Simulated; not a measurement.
```
Na P S
1.0
     6.73799    0.00000    0.00000
     0.00000    6.73799    0.00000
     0.00000    0.00000    6.85515
Na P S
6 2 8
Cartesian
  0.0000 3.3690 2.9957
  3.3690 0.0000 3.8595
  3.3690 0.0000 0.4319
  0.0000 3.3690 6.4233
  0.0000 0.0000 0.0000
  3.3690 3.3690 3.4276
  0.0000 0.0000 3.4276
  3.3690 3.3690 0.0000
  2.0672 2.2975 1.1788
  2.2975 4.6708 5.6763
  4.6708 4.4405 1.1788
  4.4405 2.0672 5.6763
  5.4362 1.0715 2.2488
  5.6664 5.4362 4.6064
  1.3018 5.6664 2.2488
  1.0715 1.3018 4.6064
```

Space group P-42₁c.

Theory: DFT PBEsol+D3(BJ), scalar-relativistic, plane waves, PAW.

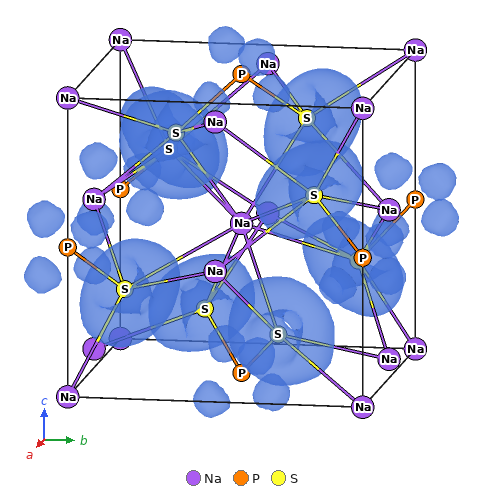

Na₃PS₄. Isosurface of the electron localisation function at 0.8 (blue), seen slightly off an axis. Core shells and regions of very low density are left out. Sticks mark near contacts.

In a PAW calculation such maps are meaningful between the atoms, not at the nuclei.

Describe the localisation domains.

The surface consists of eight regions between bonded P–S atoms (shared pairs) and eight regions wrapped around S (the valence shell of each), counted in one cell of 16 atoms. Any copies at cell faces, edges or corners count once.

Values along the shortest contacts:
P–S (2.06 Å): the ELF peaks at about 0.90 between the atoms. Na–S (2.74 Å): the ELF peaks at about 0.90 in the valence shell of S, 0.9 Å from its nucleus, and falls to about 0 next to Na; a closed-shell, largely ionic contact.

Does the calculation make it a metal, or give it a gap?

It is gapped, with a Kohn–Sham gap of 2.0 eV on the k-point mesh (the band edges may lie off the mesh, which would make the gap smaller).

Cost: the PBEsol+D3(BJ) cell relaxation behind this (16 atoms in its input) took 34 s on 4 threads of Intel Xeon 6975P-C (Granite Rapids), with a peak memory of 1 GiB. Command: `dft run input.yaml --threads 4 --pin off --max-ram 12288MiB --backend cpu --events-out ev --progress --plain --runs-dir out`. The host was shared with other jobs. The program was a development build.
